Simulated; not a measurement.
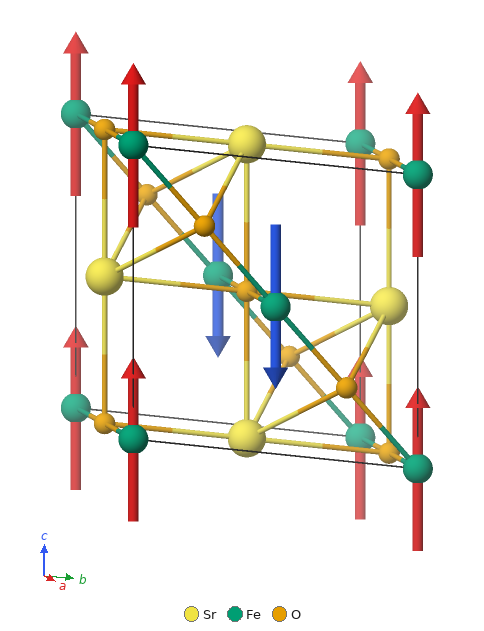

An orthographic ball-and-stick view of the structure, slightly off an axis. The cell (the run's own, in a reduced setting) is outlined; an atom on or near a face, edge or corner is repeated at each equivalent position. Arrows are the site magnetic moments above 0.25 μB (those induced on non-metal atoms are left out); longer means larger, and red and blue are up and down (without spin-orbit coupling the axis itself is arbitrary).

This is the lowest state found for SrFeO$_{2}$. Theory: DFT, PAW plane waves, r2SCAN. Numerical settings: wavefunction cutoff 500 eV, k-points about 0.32 Å⁻¹ apart, cold smearing of 0.28 eV, collinear spins.

> Which kind of magnetic order is this?

Antiferromagnetic (within this cell). Site moments: 1 Fe +3.3 μB and 1 Fe −3.3 μB. The net spin moment of the whole cell is 0.0 μB.

Where the cell comes from: a structure as deposited in the Crystallography Open Database, scaled to 99.7 % of the listed volume. No relaxation was applied. A calculation with the program used it as input.

The run behind this (8 atoms in its input) took 67 s on one thread (processor not recorded). The program was a development build.
